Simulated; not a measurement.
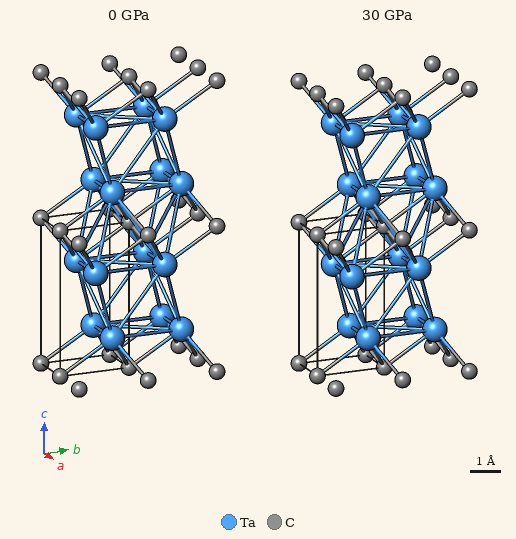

A crystal of Ta₂C (set up in P-3m1), relaxed (cell and atoms) at several target pressures. The picture shows the first and the last member. Style: ball-and-stick. Shown: the cell of the calculation, repeated 2 × 2 × 2 with one cell outlined, slightly off an axis.

Computed with an electronic-structure code: PBE, built-in PAW. Set-up: plane-wave cutoff 420 eV; k-point mesh 10 × 10 × 6; occupations fermi-dirac; smearing width 0.05 eV; no spin polarisation; cell and atoms relaxed; force threshold 0.01 eV/Å.

```tsv
pressure (GPa)	volume (Å³/atom)	a (Å)	c (Å)
0	13.962	3.123	4.958
2	13.857	3.115	4.946
5	13.706	3.104	4.928
10	?	?	?
20	13.054	3.053	4.852
30	12.694	3.024	4.810
```

Question: Fill in the missing row.

Answer: Murnaghan's form V = V₀(1 + B′P/B₀)^(−1/B′), with V₀ = 13.962 Å³ from the row at zero pressure, fits the other rows with B₀ = 260 GPa and B′ = 3.89 (largest miss 0.001 Å³). At 10 GPa it gives 13.962 × (1 + 3.89 × 10/260)^(−1/3.89) = 13.470 Å³ per atom. The calculation gives 13.470 Å³/atom (a = 3.086 Å, c = 4.900 Å). The estimate is right to the digits shown. From the first member to the last: Ta–Ta 3.044 → 2.915 Å, Ta–Ta 3.123 → 3.024 Å, Ta–Ta 3.087 → 3.029 Å.

The whole series:

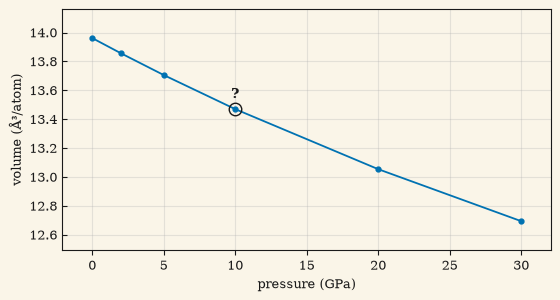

Timing: 6 timed runs behind this (PBE cell relaxation; inputs of 3 atoms) needed 9.9 to 15 s of wall time each (median 13 s), on 2 threads of Arm Neoverse V1. Launch command: `dft run input.yaml --threads 2 --pin off --max-ram 5632MiB --backend cpu --events-out ev --progress --plain --runs-dir out`. The hosts were shared with other jobs. The program was a development build.
